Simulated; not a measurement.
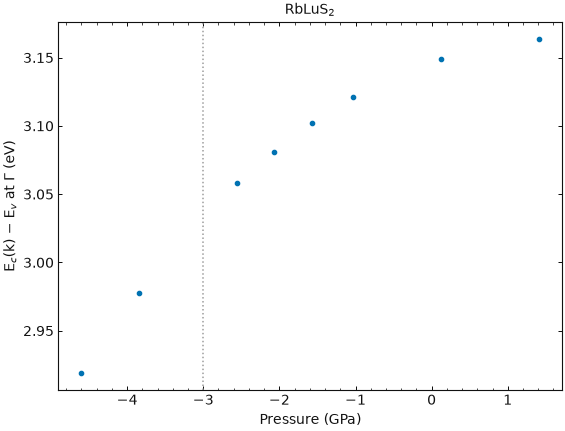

Lowest conduction level at Γ, counted from the valence-band top at Γ. One run is left out (dotted line).

System: RbLuS₂, space group R-3m, 4 atoms in the primitive cell. The cell is scaled at fixed shape and fractional positions. At 26.25 Å³/atom, a = 3.991 Å, c = 22.838 Å (hexagonal axes). Method: PBEsol, built-in PAW set, no spin polarisation, no spin-orbit coupling, 9×9×9 k mesh, 420 eV cutoff, Fermi-Dirac smearing of 0.01 eV.

| pressure | Γ (eV) | volume (Å³/atom) |
| --- | --- | --- |
| −4.6 GPa | 2.92 | 27.83 |
| −3.8 GPa | 2.98 | 27.30 |
| −2.6 GPa | 3.06 | 26.52 |
| −2.1 GPa | 3.08 | 26.25 |
| −1.6 GPa | 3.10 | 25.99 |
| −1.0 GPa | 3.12 | 25.73 |
| 0.1 GPa | 3.15 | 25.20 |
| 1.4 GPa | 3.16 | 24.68 |

Q: Estimate the values at −3.0 GPa.

A: A fit through the other points gives 3.03 eV at Γ (a parabola). The run itself gives 3.03 eV, within 0.01 eV of the estimate.

The smallest gap over all k points computed is 2.32, 2.29, 2.25, 2.23, 2.21, 2.19, 2.17, 2.12 and 2.06 eV in turn; it lies up to 1.10 eV under the lowest value plotted. The PAW data sets were made with another functional. Spin-orbit coupling is left out, which matters for Lu. LDA, GGA and most meta-GGA functionals understate gaps. Semilocal functionals put the filled 4f levels of Lu too high. A mesh with an odd division misses points of the zone boundary, where a smaller gap can lie.

Time and hardware: 9 timed runs behind this (inputs of 4 atoms) needed 16 to 52 s of wall time each (median 20 s), on one thread of Arm Neoverse V1 or Arm Neoverse V2. Launch command: `dft run input.yaml --threads 1 --pin off --max-ram 4096MiB --backend cpu --events-out ev --progress --plain --runs-dir out`. The hosts were shared, so the times are rough. The program was a development build.
